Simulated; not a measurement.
**GaN: density, localisation and related maps**

```yaml
crystal:
  lattice:
    - [-1.60921, -2.78724, 0.00000]
    - [0.00000, 0.00000, 5.24303]
    - [-1.60921, 2.78724, 0.00000]
  atoms:
    - { symbol: Ga, position: [0.63560, 0.99913, 0.30226] }
    - { symbol: Ga, position: [0.36440, 0.49913, 0.69774] }
    - { symbol: N, position: [0.69161, 0.37587, 0.35827] }
    - { symbol: N, position: [0.30839, 0.87587, 0.64173] }
```

Space group P2₁; not relaxed (largest force 0.5 eV/Å).

Computed with DFT PBE, scalar-relativistic, plane waves, PAW.

Core electrons are frozen (PAW), and the valence fields are smoothed inside the atomic spheres.

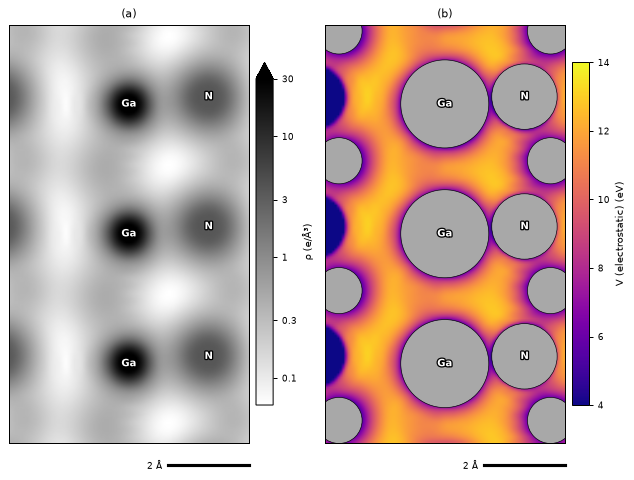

Figure 1. (a) valence electron density; (b) electrostatic potential (local pseudopotential plus Hartree) felt by an electron on the (101̄) plane of the conventional cell. Grey discs cover the atomic cores in the potential map.

### Describe what can be read from this map.

Atoms in the plane: Ga and N.
Atoms just off the plane (Ga, 0.9 Å away and N, 0.9 Å away) can leave unmarked features too.
Between the atoms the lowest density in this plane is 0.06 e/Å³.
Outside the cores the potential energy rises away from the atoms and is highest about 1.4 Å from the nearest atoms; its zero is arbitrary.

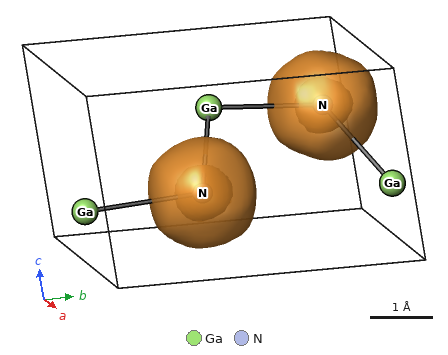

Figure 2. Isosurface of the ELF at 0.7 (orange), seen slightly off an axis. Core shells and regions of very low density are left out. Sticks mark near contacts.

### Where are the electrons localised?

The surface consists of two regions wrapped around N (the valence shell of each), counted in one cell of 4 atoms. Regions shared between cells count once. Profiles from the grid: Ga–N (1.95 Å): the ELF peaks at about 0.85 in the valence shell of N, 0.7 Å from its nucleus, and is about 0.50 at the midpoint.

### Does the calculation give a band gap?

It is gapped, with a Kohn–Sham gap of 1.6 eV at the computed k-points, an upper bound to the gap of this method.

A run of the PBE single point behind this (4 atoms in its input) took 14 s (wall time) on 2 threads of Arm Neoverse V2, with a peak memory of 0.56 GiB. Command: `dft run input.yaml --threads 2 --pin off --max-ram 5120MiB --backend cpu --events-out ev --progress --plain --runs-dir out`. The host was shared, and the program was a development build.
